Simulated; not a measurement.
Take the following structure.

```xyz
24
Lattice="7.5213 0.0000 0.0000 0.0000 7.5213 0.0000 0.0000 0.0000 7.5213" Properties=species:S:1:pos:R:3 pbc="T T T"
Rh    0.9402    0.9402    4.7008
Rh    4.7008    6.5811    6.5811
Rh    6.5811    6.5811    4.7008
Rh    2.8205    0.9402    6.5811
Tb    0.0000    0.0000    0.0000
Tb    1.8803    5.6410    5.6410
Rh    0.9402    4.7008    0.9402
Rh    4.7008    2.8205    2.8205
Rh    6.5811    2.8205    0.9402
Rh    2.8205    4.7008    2.8205
Tb    0.0000    3.7607    3.7607
Tb    1.8803    1.8803    1.8803
Rh    4.7008    0.9402    0.9402
Rh    0.9402    6.5811    2.8205
Rh    2.8205    6.5811    0.9402
Rh    6.5811    0.9402    2.8205
Tb    3.7607    0.0000    3.7607
Tb    5.6410    5.6410    1.8803
Rh    4.7008    4.7008    4.7008
Rh    0.9402    2.8205    6.5811
Rh    2.8205    2.8205    4.7008
Rh    6.5811    4.7008    6.5811
Tb    3.7607    3.7607    0.0000
Tb    5.6410    1.8803    5.6410
```

> Work out the structure from the coordinates.

It has the composition TbRh2. Space group: Fd-3m (No. 227). Lattice: face-centred cubic. The prototype is cubic Laves phase (C15, MgCu₂ type). One cell contains 8 Tb, 16 Rh, 24 atoms in all. Rh is linked to six Rh and six Tb (2.66 Å to Rh, 3.12 Å to Tb). Each Tb atom is coordinated by twelve Rh and four Tb (3.12 Å to Rh, 3.26 Å to Tb). The bonds build a three-dimensional framework.

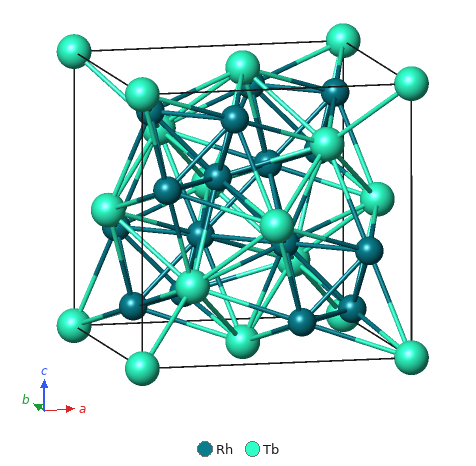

The crystal in a ball-and-stick representation, seen slightly off an axis. The conventional unit cell is outlined; an atom on or near a face, edge or corner is repeated at each equivalent position. Colours: terbium teal, rhodium blue.

The picture shows a structure as deposited in the Crystallography Open Database, scaled to 101.2 % of the listed volume; the geometry isn't optimised. It was run through an electronic-structure code as a DFT input.

Timing: the run behind this (6 atoms in its input) took 5.4 min (wall time) on one thread of Arm Neoverse V1. Launch command: `dft run input.yaml --threads 1 --pin off --max-ram 2560MiB --backend cpu --events-out ev --progress --plain --runs-dir out`. The host was shared with other jobs. The program was a development build.
